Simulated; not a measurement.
Given this structure:

```cif
data_structure
_symmetry_space_group_name_H-M 'F -4 3 m'
_symmetry_Int_Tables_number 216
_cell_length_a 5.6471
_cell_length_b 5.6471
_cell_length_c 5.6471
_cell_angle_alpha 90.000
_cell_angle_beta 90.000
_cell_angle_gamma 90.000
_cell_volume 180.09
loop_
_atom_site_label
_atom_site_type_symbol
_atom_site_symmetry_multiplicity
_atom_site_Wyckoff_symbol
_atom_site_fract_x
_atom_site_fract_y
_atom_site_fract_z
_atom_site_occupancy
Al1 Al 4 a 0.00000 0.00000 0.00000 1
As1 As 4 c 0.25000 0.75000 0.75000 1
```

### Interpret the file: composition, symmetry and coordination.

The solid is AlAs. Space group F-43m (No. 216), lattice face-centred cubic. The prototype is zinc blende (sphalerite type). Counting shared atoms by their share gives 4 Al, 4 As, or 8 atoms. The polyhedra are AlAs4 tetrahedra; they share corners. The Al atoms are each bonded to four As in a tetrahedral arrangement at 2.45 Å. Each As atom has four Al in a tetrahedral arrangement at 2.45 Å around it. The bonds build a three-dimensional framework.

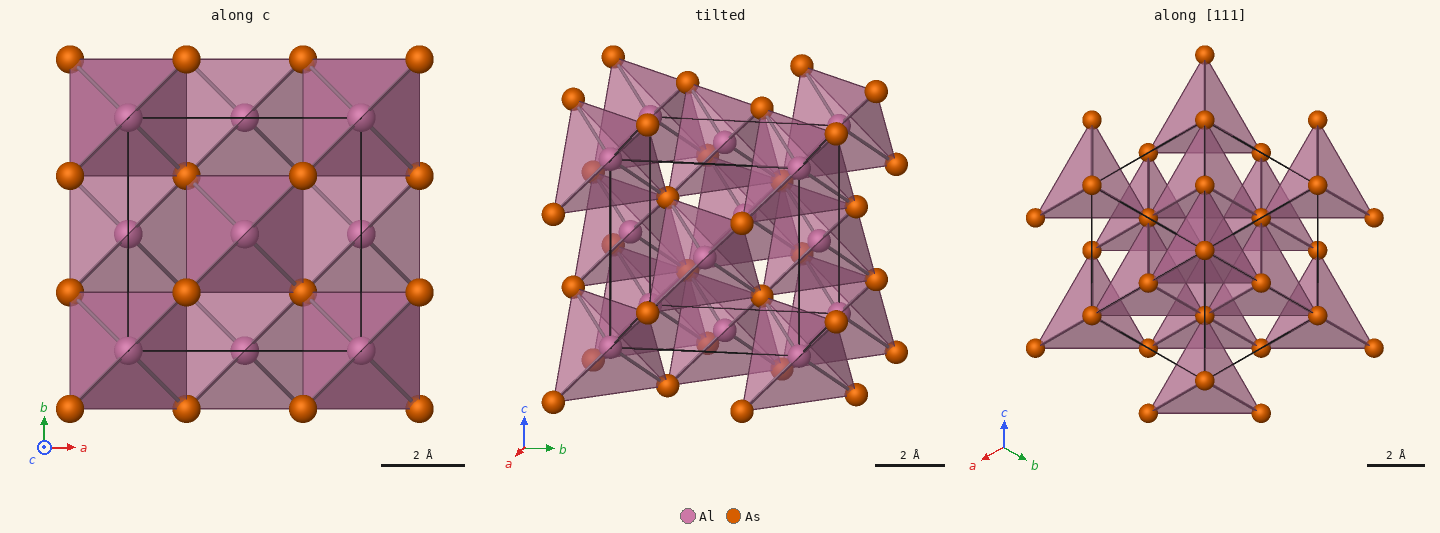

The crystal in a polyhedral representation, seen along the c axis, slightly off an axis and along [111]. Lines trace the edges of the conventional unit cell. Some neighbours outside the box are added. Colours: aluminium pink, arsenic orange.

The initial geometry was a structure as deposited in the Crystallography Open Database, with elements exchanged, so it need not be a known form of the compound. The cell was then strained or its atoms displaced on purpose. It was run through an electronic-structure code as a DFT input.

Run time: the PBE single point behind this (2 atoms in its input) took 3.1 s (wall time) on one thread (processor not recorded). Command: `dft run input.yaml --threads 1 --pin off --max-ram 1331MiB --backend cpu --events-out ev --progress --plain --runs-dir out`. The program was a development build.
